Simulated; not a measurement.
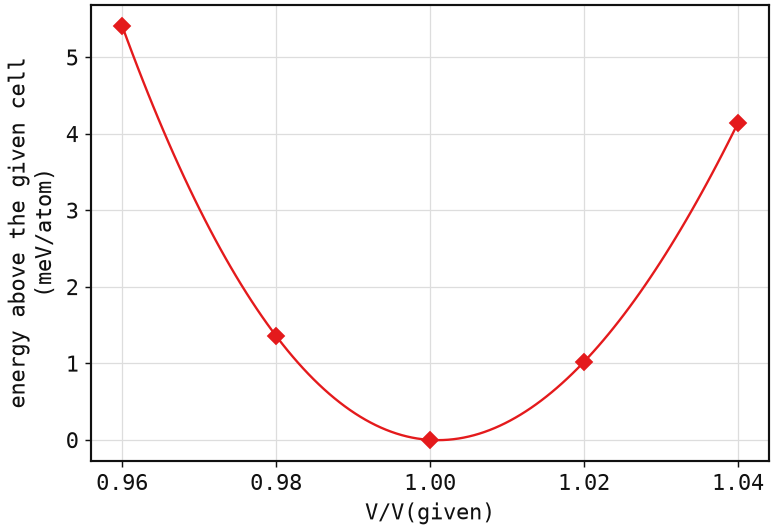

The figure shows the energy above the given cell against V/V(given).

Method: plane-wave density functional theory, PAW datasets, Gaussian smearing 0.05 eV: equation of state, the given cell scaled in volume with shape and atoms relaxed at each volume (as far as symmetry leaves them free); third-order Birch-Murnaghan fit. Level: PBE, no spin polarisation.

For which of these solids was it computed?
A. TiAs, F-43m (No. 216), 23.9 Å³/atom
B. AgI, F-43m (No. 216), 36.4 Å³/atom
C. ZnS, P6_3mc (No. 186), 20.2 Å³/atom

B, AgI: energy above the given cell from 0.00 meV/atom to 5.41 meV/atom, V0 36.4 Å³/atom, B0 26 GPa. The others give: TiAs, energy above the given cell from 0.00 meV/atom to 46.90 meV/atom, V0 23.91 Å³/atom, B0 74.1 GPa; ZnS, energy above the given cell from 0.00 meV/atom to 7.46 meV/atom, V0 20.18 Å³/atom, B0 69.2 GPa.

Timing: 18 of the runs behind this (inputs of 2 to 4 atoms) needed 2.8 to 25 s of wall time each (median 3.6 s), on 2 to 4 threads of Arm Neoverse V2. The hosts were shared, and the program was a development build.
